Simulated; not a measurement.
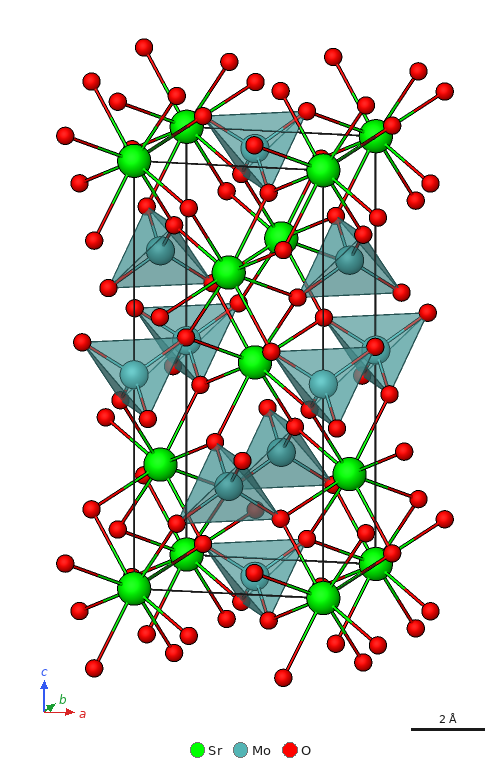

We look at a polyhedral model of the crystal slightly off an axis. The lines enclose the conventional unit cell; boundary atoms appear with their images. Some atoms of the next cells are drawn as well.

SrMoO4, space group I4_1/a (No. 88), a = 5.410 Å, b = 5.410 Å, c = 11.986 Å, α = 90.00°, β = 90.00°, γ = 90.00°. The initial geometry was a structure listed in the Materials Project. Earlier steps of the study may have refined or changed the cell and positions. A calculation with the program used it as input.

This one geometry was computed with an electronic-structure code (DFT, plane waves, PAW) at six levels of theory: LC-wPBE, dielectric-dependent PBE0 (fraction 1/eps_inf of PBE), HSE06, PBE with spin-orbit coupling, PBE0 and PBE. It was relaxed beforehand with r2SCAN.

> Which level gives the highest pressure at this volume, and what does that say about its equilibrium volume?

Highest: PBE with spin-orbit coupling (3.7 GPa) and PBE (3.7 GPa), which points to the largest equilibrium volume. Lowest, with the smallest volume: LC-wPBE (-4.2 GPa). Levels within 0.5 GPa of each other can't be told apart.

> How does the band gap change with the level of theory?

PBE with spin-orbit coupling: a gap of 3.77 eV, direct; PBE: a gap of 3.78 eV, direct; HSE06: a gap of 5.25 eV, direct; PBE0: a gap of 6.02 eV, direct; dielectric-dependent PBE0 (fraction 1/eps_inf of PBE): a gap of 6.26 eV, direct; LC-wPBE: a gap of 10.84 eV, direct.

> Collect the results in a table.

| level | cutoff (eV) | k-mesh of the run's cell | gap (eV) | pressure (GPa) |
| --- | --- | --- | --- | --- |
| LC-wPBE | 420 | 4×4×4 | 10.84 | -4.2 |
| dielectric-dependent PBE0 (fraction 1/eps_inf of PBE) | 420 | 4×4×4 | 6.26 | -2.6 |
| HSE06 | 420 | 4×4×4 | 5.25 | -1.9 |
| PBE with spin-orbit coupling | 420 | 6×6×6 | 3.77 | 3.7 |
| PBE0 | 420 | 4×4×4 | 6.02 | -2.0 |
| PBE | 420 | 6×6×6 | 3.78 | 3.7 |

Gaps are taken on the k-mesh or band path of each run.

Timing: 6 timed runs behind this (inputs of 12 atoms) took 20 s to 6.4 min of wall time each (median 3.4 min), on 4 threads of Arm Neoverse V2. Of these: PBE band structure, 20 s; LC-wPBE single point, 2.6 min; PBE0 single point, 4.2 min; HSE06 single point, 4.4 min. Launch command: `dft run input.yaml --threads 4 --pin off --max-ram 7372MiB --backend cpu --events-out ev --progress --plain --runs-dir out`. Each time covers all that its run computed. The hosts were shared, so the times are rough. The program was a development build.
